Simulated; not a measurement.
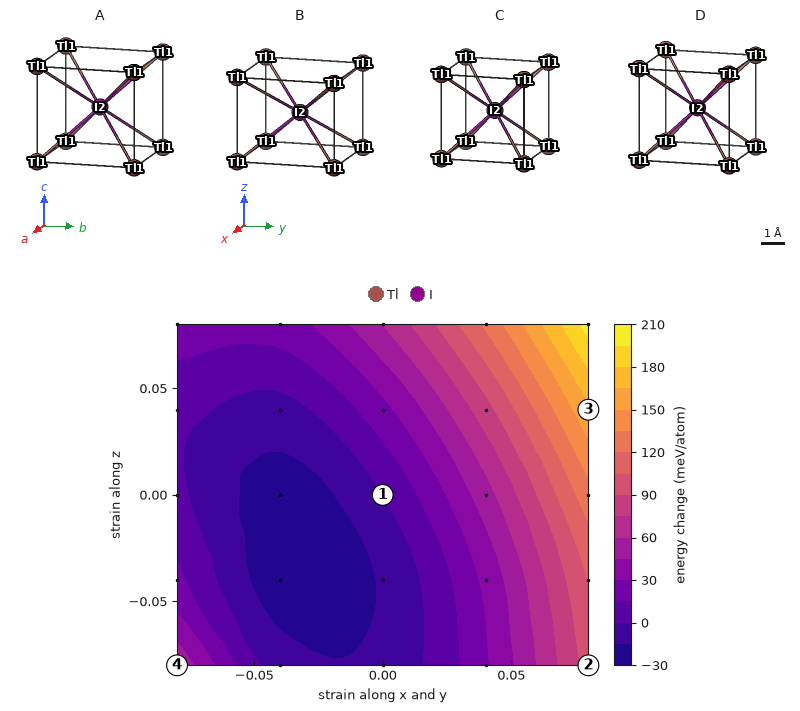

A scan of a crystal of TlI (Pm-3m): the cell is strained equally along x and y and separately along z, with the atoms kept at their fractional coordinates. x, y and z are the Cartesian axes of the input. The map is interpolated between the computed points (dots). The frames are shuffled; each belongs to one numbered point. A ball-and-stick model of the cell of the calculation, seen slightly off an axis.

Level of theory: DFT LDA, scalar-relativistic, plane waves, PAW. Set-up: plane-wave cutoff 420 eV; k-point mesh 6 × 6 × 6; occupations gaussian; smearing width 0.05 eV; no spin polarisation. Energies (free energies at the smearing named) are counted from the cell as listed in its source, which wasn't relaxed.

> Which frame belongs to which numbered point?

Point 1 is frame D, at (0.000, 0.000) and 0.0 meV/atom; 2 is frame B, at (0.080, −0.080) and 95.4 meV/atom; 3 is frame A, at (0.080, 0.040) and 161.7 meV/atom; 4 is frame C, at (−0.080, −0.080) and 56.0 meV/atom. In pairs of (strain along x and y; strain along z): the lowest computed point lies at (−0.040, −0.040) (−23.3 meV/atom), the highest at (0.080, 0.080) (201.3 meV/atom). The valley is tilted: raising the in-plane strain is made harder by raising the strain along z. Over the ranges scanned the energy rises more along the first axis, the in-plane strain. The pressure runs from −4.0 GPa at (0.080, 0.080) to 6.4 GPa at (−0.080, −0.080).

Cost: 25 of the runs behind this (LDA single point; inputs of 2 atoms) took 1.2 to 3.9 s of wall time each (median 2.1 s), on one thread of virtual AMD Turin (Zen 5). Launch command: `dft run input.yaml --threads 1 --pin off --max-ram 2560MiB --backend cpu --events-out ev --progress --plain --runs-dir out`. The hosts were shared, so the times are rough. The program was a development build.
